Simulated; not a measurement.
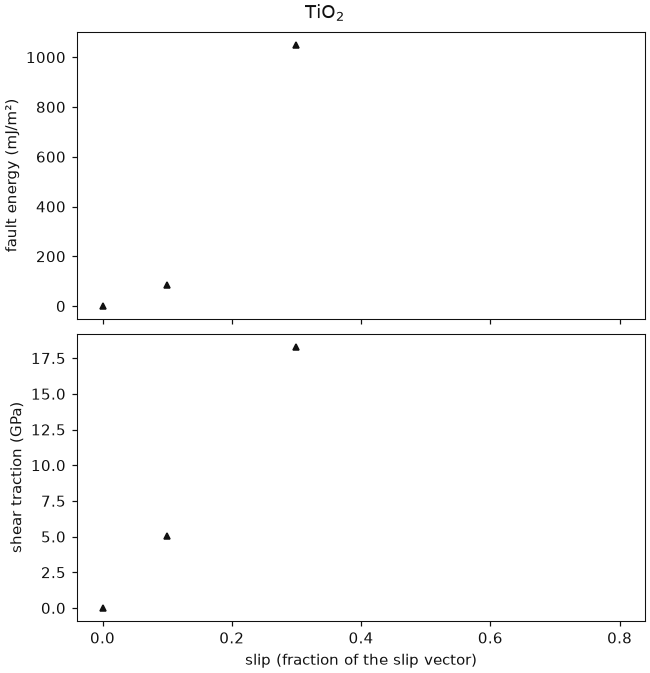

The plot gives the computed fault energy and shear traction against slip for TiO₂, space group I4_1/amd (No. 141).

Structure:
```
CELL_PARAMETERS angstrom
-2.68476 2.68476 0.02016
-2.68476 -2.68476 0.02016
0.07240 0.00000 9.65989
ATOMIC_POSITIONS crystal
Ti 0.00001 0.24999 0.87500
Ti 0.50001 0.74999 0.37500
Ti 0.49999 0.25001 0.12500
Ti 0.99999 0.75001 0.62500
O 0.00000 0.25001 0.08113
O 0.50000 0.75001 0.58113
O 0.50000 0.24999 0.91887
O 0.00000 0.74999 0.41887
O 0.49999 0.75000 0.16887
O 0.99999 0.25000 0.66887
O 0.00001 0.75000 0.83113
O 0.50001 0.25000 0.33113
```

How it was computed, with an electronic-structure code: rigid slide of a crystal across a plane by tilting cell vector c, one fault a cell, unrelaxed, by plane-wave density functional theory with PAW datasets, free energies less that of the undisturbed cell; scalar-relativistic. Level: r2SCAN+U, no spin polarisation.

- wave cutoff: 500 eV
- k mesh: 6×6×3
- occupations: Gaussian
- smearing width: 0.05 eV
- k shift: (0, 0, 0) (mesh steps)
- start: relaxed
- height of the cut: 0 (fraction of cell vector c)
- slip vector: (0, 1) (multiples of cell vectors a and b)

The points at slip 0.6 and 0.8 follow from computed ones by symmetry.

The points at slip 0.2, 0.4, 0.6 and 0.8 are left out of the plot. What values does the calculation give there?

```
slip (fraction of the slip vector)  fault energy (mJ/m²)  shear traction (GPa)
                               0.2                 427.8                 13.21
                               0.4                1687.9                 13.46
                               0.6                1687.9                -13.46
                               0.8                 427.8                -13.21
```

Caveats: odd k mesh can miss points on the zone edge.

Timing: 5 of the runs behind this (r2SCAN+U single point; inputs of 12 atoms) took 33 to 54 s of wall time each (median 50 s), on 2 threads of Arm Neoverse V2. Launch command: `dft run input.yaml --threads 2 --pin off --max-ram 5120MiB --backend cpu --events-out ev --progress --plain --runs-dir out`. The hosts were shared, so the times are rough. The program was a development build.
